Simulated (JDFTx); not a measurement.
# Geometry relaxation of NiSb (part 3 of 3)

NiSb (P6₃/mmc, 4 atoms in the cell); Kohn-Sham DFT of a periodic cell, PBE, unnamed-code-NC-PBE, spin-polarised (JDFTx 1.7.0 (patched build)); cutoff 1414.99 eV, 2×2×1 k-mesh, fermi-dirac of 0.05 eV, collinear spins. The structure derives from an entry of the Crystallography Open Database. The settings are looser than a standard set-up, so the numbers are not reference values.

Geometry of the input (Å; fractional positions):
```
3.9280  0.0000  0.0000
-1.9640  3.4017  0.0000
0.0000  0.0000  5.1200
Sb 0.6667  0.3333  0.7500
Sb 0.3333  0.6667  0.2500
Ni 0.0000  0.0000  0.5000
Ni 0.0000  0.0000  0.0000
```

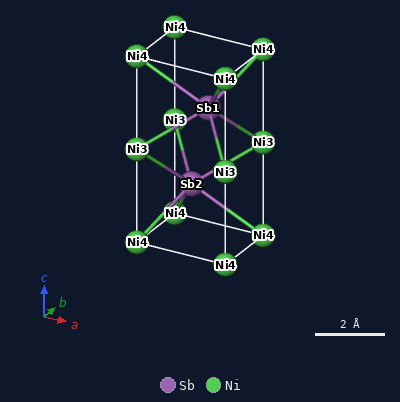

Fig. 1: The geometry at step 4 of the log (ball-and-stick view of the cell of the calculation, seen slightly off an axis; atoms are numbered from 1 in the order of the input).

## The program's output, continued
```
-------- Electronic minimization -----------
Will mix electronic density at each iteration.
	FillingsUpdate:  mu: +0.548482586  nElectrons: 66.000000  magneticMoment: [ Abs: 0.56116  Tot: +0.49810 ]
	FillingsUpdate:  mu: +0.546875157  nElectrons: 66.000000  magneticMoment: [ Abs: 0.56006  Tot: +0.49726 ]
SCF: Cycle:  0   F: -497.057827475638931   dF: -6.910e-05   |Residual|: 1.602e-03   |deigs|: 1.388e-04
	FillingsUpdate:  mu: +0.547095653  nElectrons: 66.000000  magneticMoment: [ Abs: 0.55996  Tot: +0.49725 ]
SCF: Cycle:  1   F: -497.057830200150590   dF: -2.725e-06   |Residual|: 1.151e-03   |deigs|: 2.114e-04
	FillingsUpdate:  mu: +0.546955767  nElectrons: 66.000000  magneticMoment: [ Abs: 0.56007  Tot: +0.49724 ]
[... 13 further cycles ...]
SCF: Cycle: 15   F: -497.057832206836679   dF: -5.806e-10   |Residual|: 4.813e-06   |deigs|: 5.703e-05
	FillingsUpdate:  mu: +0.547000216  nElectrons: 66.000000  magneticMoment: [ Abs: 0.56011  Tot: +0.49724 ]
SCF: Cycle: 16   F: -497.057832207586102   dF: -7.494e-10   |Residual|: 3.392e-06   |deigs|: 1.051e-04
SCF: Converged (|Delta E|<1.000000e-09 for 2 iters).

Setting wave functions to eigenvectors of Hamiltonian
# Lattice vectors:
R =
[      7.19589     -3.59795            0  ]
[  1.71787e-12      6.23182            0  ]
[            0            0      10.5875  ]
unit cell volume = 474.779

# Strain tensor in Cartesian coordinates:
[   -0.0305749  2.31325e-13            0  ]
[   2.3143e-13   -0.0305749            0  ]
[            0            0    0.0942662  ]

# Stress tensor in Cartesian coordinates [Eh/a0^3]:
[  9.09872e-07            0            0  ]
[            0  9.09872e-07            0  ]
[            0            0   2.3362e-06  ]

# Ionic positions in cartesian coordinates:
ion Sb   3.597945580391273   2.077274849411965   7.940595734137645 1
ion Sb  -0.000000000031323   4.154549698822213   2.646865244703430 1
ion Ni  -0.000000000000000  -0.000000000000000   5.293730489420537 1
ion Ni   0.000000000000000   0.000000000000000  -0.000000000013678 1

# Forces in Cartesian coordinates:
force Sb  -0.000000000000000   0.000000000000000   0.000000000000000 1
force Sb  -0.000000000000000  -0.000000000000000  -0.000000000000000 1
force Ni  -0.000000000000000  -0.000000000000000   0.000000000000000 1
force Ni  -0.000000000000000  -0.000000000000000   0.000000000000000 1

# Energy components:
   Eewald =     -312.7248514826908945
       EH =      164.4019749944351929
     Eloc =     -391.2360144634842527
      Enl =     -179.6686879758958355
      Exc =      -95.7431777808755413
 Exc_core =       33.4118021746044249
       KE =      284.5020235972821183
-------------------------------------
     Etot =     -497.0569309366247808
       TS =        0.0009012709613470
-------------------------------------
        F =     -497.0578322075861024

LatticeMinimize: Iter:   5  F: -497.057832207586102  |grad|_K:  1.638e-04  alpha:  1.000e+00  linmin: -1.296e-01

#--- Lowdin population analysis ---
# oxidation-state Sb -0.287 -0.287
# magnetic-moments Sb +0.037 +0.037
# oxidation-state Ni +0.485 +0.485
# magnetic-moments Ni +0.216 +0.216

-------- Electronic minimization -----------
Will mix electronic density at each iteration.
	FillingsUpdate:  mu: +0.547000216  nElectrons: 66.000000  magneticMoment: [ Abs: 0.55980  Tot: +0.49696 ]
	FillingsUpdate:  mu: +0.547439474  nElectrons: 66.000000  magneticMoment: [ Abs: 0.56012  Tot: +0.49724 ]
SCF: Cycle:  0   F: -497.057832127879749   dF: -1.078e-06   |Residual|: 1.512e-04   |deigs|: 3.886e-04
	FillingsUpdate:  mu: +0.547423744  nElectrons: 66.000000  magneticMoment: [ Abs: 0.56007  Tot: +0.49724 ]
SCF: Cycle:  1   F: -497.057832216743520   dF: -8.886e-08   |Residual|: 1.262e-04   |deigs|: 2.516e-04
	FillingsUpdate:  mu: +0.547436264  nElectrons: 66.000000  magneticMoment: [ Abs: 0.56006  Tot: +0.49724 ]
[... 4 further cycles ...]
SCF: Cycle:  6   F: -497.057832256620941   dF: -5.430e-10   |Residual|: 1.241e-06   |deigs|: 9.053e-05
	FillingsUpdate:  mu: +0.547435705  nElectrons: 66.000000  magneticMoment: [ Abs: 0.56004  Tot: +0.49723 ]
SCF: Cycle:  7   F: -497.057832257014070   dF: -3.931e-10   |Residual|: 1.058e-06   |deigs|: 9.830e-05
SCF: Converged (|Delta E|<1.000000e-09 for 2 iters).

Setting wave functions to eigenvectors of Hamiltonian
# Lattice vectors:
R =
[      7.19497     -3.59749            0  ]
[  1.72436e-12      6.23103            0  ]
[            0            0      10.5841  ]
unit cell volume = 474.508

# Strain tensor in Cartesian coordinates:
[   -0.0306989  2.32135e-13            0  ]
[  2.32305e-13   -0.0306989            0  ]
[            0            0    0.0939208  ]

# Stress tensor in Cartesian coordinates [Eh/a0^3]:
[ -1.06558e-06            0            0  ]
[            0 -1.06558e-06            0  ]
[            0            0 -1.53384e-06  ]

# Ionic positions in cartesian coordinates:
ion Sb   3.597485643596352   2.077009304779596   7.938089108297679 1
ion Sb  -0.000000000031315   4.154018609557467   2.646029702756777 1
ion Ni  -0.000000000000000  -0.000000000000000   5.292059405527228 1
ion Ni   0.000000000000000   0.000000000000000  -0.000000000013674 1

# Forces in Cartesian coordinates:
force Sb  -0.000000000000000  -0.000000000000000  -0.000000000000000 1
force Sb  -0.000000000000000   0.000000000000000  -0.000000000000000 1
force Ni   0.000000000000000   0.000000000000000  -0.000000000000000 1
force Ni  -0.000000000000000  -0.000000000000000  -0.000000000000000 1

# Energy components:
   Eewald =     -312.7822315428696243
       EH =      164.3689026565662914
     Eloc =     -391.1464094405117180
      Enl =     -179.6684394827787798
      Exc =      -95.7439868491567410
 Exc_core =       33.4118021565767833
       KE =      284.5034315464754400
-------------------------------------
     Etot =     -497.0569309556983626
       TS =        0.0009013013157026
-------------------------------------
        F =     -497.0578322570140699

LatticeMinimize: Iter:   6  F: -497.057832257014070  |grad|_K:  1.320e-04  alpha:  1.000e+00  linmin:  9.673e-01

#--- Lowdin population analysis ---
# oxidation-state Sb -0.287 -0.287
# magnetic-moments Sb +0.037 +0.037
# oxidation-state Ni +0.485 +0.485
# magnetic-moments Ni +0.215 +0.215

-------- Electronic minimization -----------
Will mix electronic density at each iteration.
	FillingsUpdate:  mu: +0.547435705  nElectrons: 66.000000  magneticMoment: [ Abs: 0.56018  Tot: +0.49736 ]
	FillingsUpdate:  mu: +0.547226124  nElectrons: 66.000000  magneticMoment: [ Abs: 0.56003  Tot: +0.49723 ]
SCF: Cycle:  0   F: -497.057832316000258   dF: -1.846e-07   |Residual|: 5.661e-05   |deigs|: 3.404e-04
	FillingsUpdate:  mu: +0.547235827  nElectrons: 66.000000  magneticMoment: [ Abs: 0.56005  Tot: +0.49723 ]
SCF: Cycle:  1   F: -497.057832333687202   dF: -1.769e-08   |Residual|: 6.764e-05   |deigs|: 2.794e-04
	FillingsUpdate:  mu: +0.547230912  nElectrons: 66.000000  magneticMoment: [ Abs: 0.56006  Tot: +0.49723 ]
[... 3 further cycles ...]
SCF: Cycle:  5   F: -497.057832343410212   dF: -2.435e-10   |Residual|: 2.261e-06   |deigs|: 1.728e-04
	FillingsUpdate:  mu: +0.547229225  nElectrons: 66.000000  magneticMoment: [ Abs: 0.56007  Tot: +0.49724 ]
SCF: Cycle:  6   F: -497.057832343593930   dF: -1.837e-10   |Residual|: 8.272e-07   |deigs|: 1.547e-04
SCF: Converged (|Delta E|<1.000000e-09 for 2 iters).

Setting wave functions to eigenvectors of Hamiltonian
# Lattice vectors:
R =
[      7.19554     -3.59777            0  ]
[  1.72037e-12      6.23152            0  ]
[            0            0      10.5853  ]
unit cell volume = 474.635

# Strain tensor in Cartesian coordinates:
[   -0.0306228  2.31594e-13            0  ]
[  2.31768e-13   -0.0306228            0  ]
[            0            0    0.0940416  ]

# Stress tensor in Cartesian coordinates [Eh/a0^3]:
[ -6.28946e-08            0            0  ]
[            0 -6.28946e-08            0  ]
[            0            0 -3.26082e-08  ]

# Ionic positions in cartesian coordinates:
ion Sb   3.597768114533063   2.077172389450951   7.938965824551371 1
ion Sb  -0.000000000031320   4.154344778900182   2.646321941508007 1
ion Ni  -0.000000000000000  -0.000000000000000   5.292643883029688 1
ion Ni   0.000000000000000   0.000000000000000  -0.000000000013676 1

# Forces in Cartesian coordinates:
force Sb   0.000000000000000  -0.000000000000000   0.000000000000000 1
force Sb   0.000000000000000  -0.000000000000000   0.000000000000000 1
force Ni   0.000000000000000   0.000000000000000   0.000000000000000 1
force Ni   0.000000000000000   0.000000000000000  -0.000000000000000 1

# Energy components:
   Eewald =     -312.7547182273563067
       EH =      164.3850233869867168
     Eloc =     -391.1896382319508803
      Enl =     -179.6685311088521928
      Exc =      -95.7436064026104106
 Exc_core =       33.4118021644416032
       KE =      284.5027373842463021
-------------------------------------
     Etot =     -497.0569310350952037
       TS =        0.0009013084987309
-------------------------------------
        F =     -497.0578323435939296

LatticeMinimize: Iter:   7  F: -497.057832343593930  |grad|_K:  5.818e-06  alpha:  1.000e+00  linmin: -9.084e-01
LatticeMinimize: Converged (|Delta F|<1.000000e-06 for 2 iters).

#--- Lowdin population analysis ---
# oxidation-state Sb -0.287 -0.287
# magnetic-moments Sb +0.037 +0.037
# oxidation-state Ni +0.485 +0.485
# magnetic-moments Ni +0.215 +0.215

Dumping 'run.eigStats' ...
	eMin: -3.248163 at state 0 ( [ +0.000000 +0.000000 +0.000000 ] spin 1 )
	HOMO: +0.535653 at state 1 ( [ +0.000000 +0.500000 +0.000000 ] spin 1 )
	mu  : +0.547229
	LUMO: +0.548485 at state 3 ( [ +0.000000 +0.500000 +0.000000 ] spin -1 )
	eMax: +1.038401 at state 3 ( [ +0.000000 +0.500000 +0.000000 ] spin -1 )
	HOMO-LUMO gap: +0.012832
	Optical gap  : +0.036885 at state 1 ( [ +0.000000 +0.500000 +0.000000 ] spin 1 )
Done!
```

## Trajectory as extended XYZ (Å, eV, eV/Å), 8 frames, from step=0 to step=7
```
4
Lattice="3.9280 0.0000 0.0000 -1.9640 3.4017 0.0000 0.0000 0.0000 5.1200" Properties=species:S:1:pos:R:3:forces:R:3 step=0 energy=-13525.17906
Sb    1.9640    1.1339    3.8400    0.0000   0.0000   0.0000
Sb    0.0000    2.2678    1.2800    0.0000   0.0000   0.0000
Ni    0.0000    0.0000    2.5600    0.0000   0.0000   0.0000
Ni    0.0000    0.0000    0.0000    0.0000   0.0000   0.0000
4
Lattice="3.9261 0.0000 0.0000 -1.9631 3.4001 0.0000 0.0000 0.0000 5.2130" Properties=species:S:1:pos:R:3:forces:R:3 step=1 energy=-13525.33237
Sb    1.9631    1.1334    3.9098    0.0000   0.0000   0.0000
Sb    0.0000    2.2668    1.3033    0.0000   0.0000   0.0000
Ni    0.0000    0.0000    2.6065    0.0000   0.0000   0.0000
Ni    0.0000    0.0000    0.0000    0.0000   0.0000   0.0000
4
Lattice="3.9058 0.0000 0.0000 -1.9529 3.3825 0.0000 0.0000 0.0000 5.4476" Properties=species:S:1:pos:R:3:forces:R:3 step=2 energy=-13525.54374
Sb    1.9529    1.1275    4.0857    0.0000   0.0000   0.0000
Sb    0.0000    2.2550    1.3619    0.0000   0.0000   0.0000
Ni    0.0000    0.0000    2.7238    0.0000   0.0000   0.0000
Ni    0.0000    0.0000    0.0000    0.0000   0.0000   0.0000
4
Lattice="3.8458 0.0000 0.0000 -1.9229 3.3305 0.0000 0.0000 0.0000 5.5276" Properties=species:S:1:pos:R:3:forces:R:3 step=3 energy=-13525.61608
Sb    1.9229    1.1102    4.1457    0.0000   0.0000   0.0000
Sb    0.0000    2.2204    1.3819    0.0000   0.0000   0.0000
Ni    0.0000    0.0000    2.7638    0.0000   0.0000   0.0000
Ni    0.0000    0.0000    0.0000    0.0000   0.0000   0.0000
4
Lattice="3.8012 0.0000 0.0000 -1.9006 3.2919 0.0000 0.0000 0.0000 5.6129" Properties=species:S:1:pos:R:3:forces:R:3 step=4 energy=-13525.63222
Sb    1.9006    1.0973    4.2097    0.0000   0.0000   0.0000
Sb    0.0000    2.1946    1.4032    0.0000   0.0000   0.0000
Ni    0.0000    0.0000    2.8065    0.0000   0.0000   0.0000
Ni    0.0000    0.0000    0.0000    0.0000   0.0000   0.0000
4
Lattice="3.8079 0.0000 0.0000 -1.9040 3.2977 0.0000 0.0000 0.0000 5.6027" Properties=species:S:1:pos:R:3:forces:R:3 step=5 energy=-13525.63266
Sb    1.9040    1.0992    4.2020    0.0000   0.0000   0.0000
Sb    0.0000    2.1985    1.4007    0.0000   0.0000   0.0000
Ni    0.0000    0.0000    2.8013    0.0000   0.0000   0.0000
Ni    0.0000    0.0000    0.0000    0.0000   0.0000   0.0000
4
Lattice="3.8074 0.0000 0.0000 -1.9037 3.2973 0.0000 0.0000 0.0000 5.6009" Properties=species:S:1:pos:R:3:forces:R:3 step=6 energy=-13525.63266
Sb    1.9037    1.0991    4.2007    0.0000   0.0000   0.0000
Sb    0.0000    2.1982    1.4002    0.0000   0.0000   0.0000
Ni    0.0000    0.0000    2.8004    0.0000   0.0000   0.0000
Ni    0.0000    0.0000    0.0000    0.0000   0.0000   0.0000
4
Lattice="3.8077 0.0000 0.0000 -1.9039 3.2976 0.0000 0.0000 0.0000 5.6015" Properties=species:S:1:pos:R:3:forces:R:3 step=7 energy=-13525.63266
Sb    1.9039    1.0992    4.2011    0.0000   0.0000   0.0000
Sb    0.0000    2.1984    1.4004    0.0000   0.0000   0.0000
Ni    0.0000    0.0000    2.8007    0.0000   0.0000   0.0000
Ni    0.0000    0.0000    0.0000    0.0000   0.0000   0.0000
```

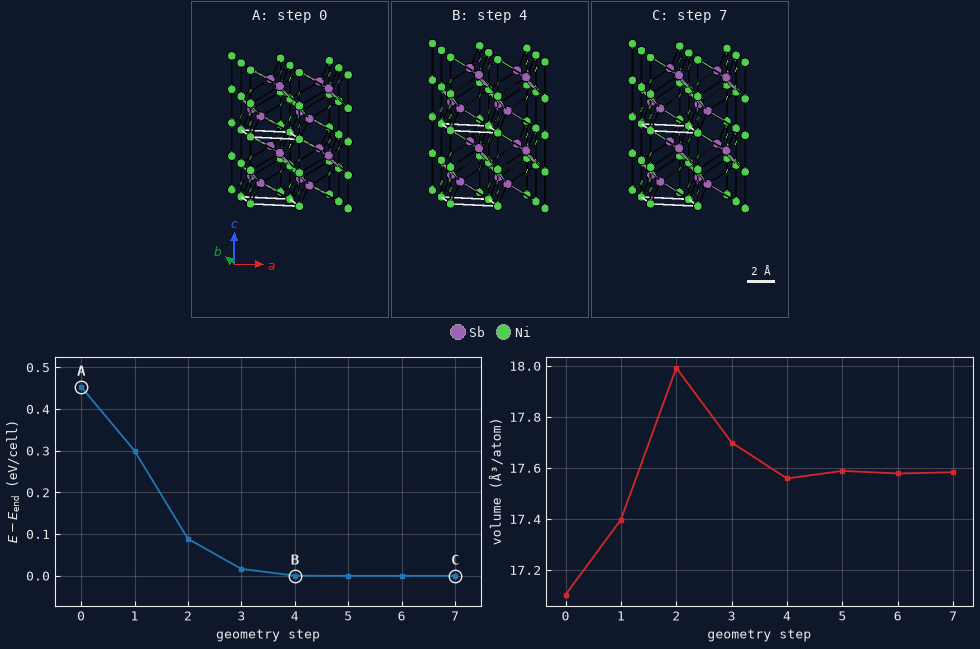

Fig. 2: Frames of the relaxation (ball-and-stick view of the cell of the calculation, repeated 2 × 2 × 2, seen slightly off an axis) above the curves, on which the letters mark them (steps are counted from 0).

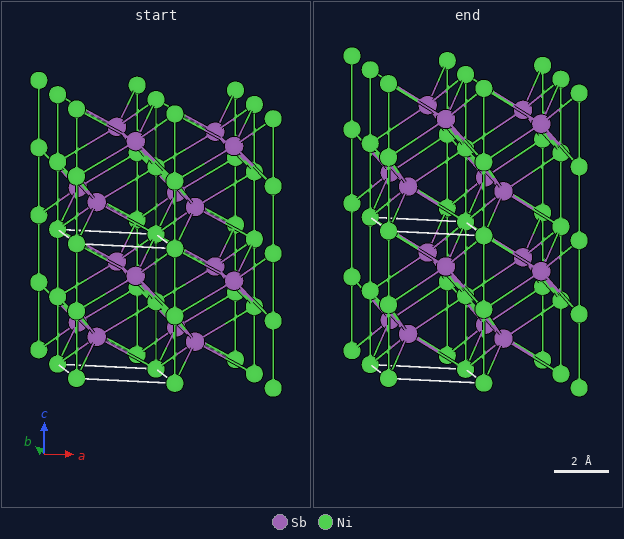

Fig. 3: Before (left) and after (right) the relaxation, at one scale (ball-and-stick view of the cell of the calculation, repeated 2 × 2 × 2, seen slightly off an axis). The energy falls by 0.454 eV per cell of the calculation in 7 geometry steps. All forces vanish by symmetry, so only the cell relaxes. No atom moves by more than 0.005 Å relative to the cell. The volume changes by +2.8 %, with a = b 3.928 → 3.808 Å (−3.1 %), c 5.120 → 5.601 Å (+9.4 %). Among the contacts that change: Ni3–Ni4 2.560 → 2.801 Å. Among the angles that change: Ni3–Sb1–Ni4 58.9° → 65.0°, Ni3–Sb1–Ni3 97.9° → 93.8°. The space group stays P6_3/mmc (No. 194). (Atoms are counted from 1 in the order of the input.)

## Key numbers

```csv
quantity,value
outcome,converged
space group (tolerance 0.01 Å),P6₃/mmc (194)
electrons treated,66
free energy,−13525.6327 eV
Fermi energy,14.891 eV
gap on the k-point mesh,none (metallic)
net moment of the cell,0.50 μB
integrated absolute moment,0.56 μB
pressure,0.00 GPa
final volume,70.33 Å³
largest force (length of the vector) at the end,under 0.001 eV/Å
final cell,"a = 3.808 Å, b = 3.808 Å, c = 5.601 Å, α = 90.00°, β = 90.00°, γ = 120.00°"
```

## Notes

Settings noted for this run: pseudopotentials set to unnamed-code-NC-PBE. The settings depart from the standard set-up of this series, which can bear on the numbers. Points of doubt noted for this run: coarse mesh.

Hardware used: one thread of Intel Xeon 6975P-C (Granite Rapids). The host was shared with other jobs.
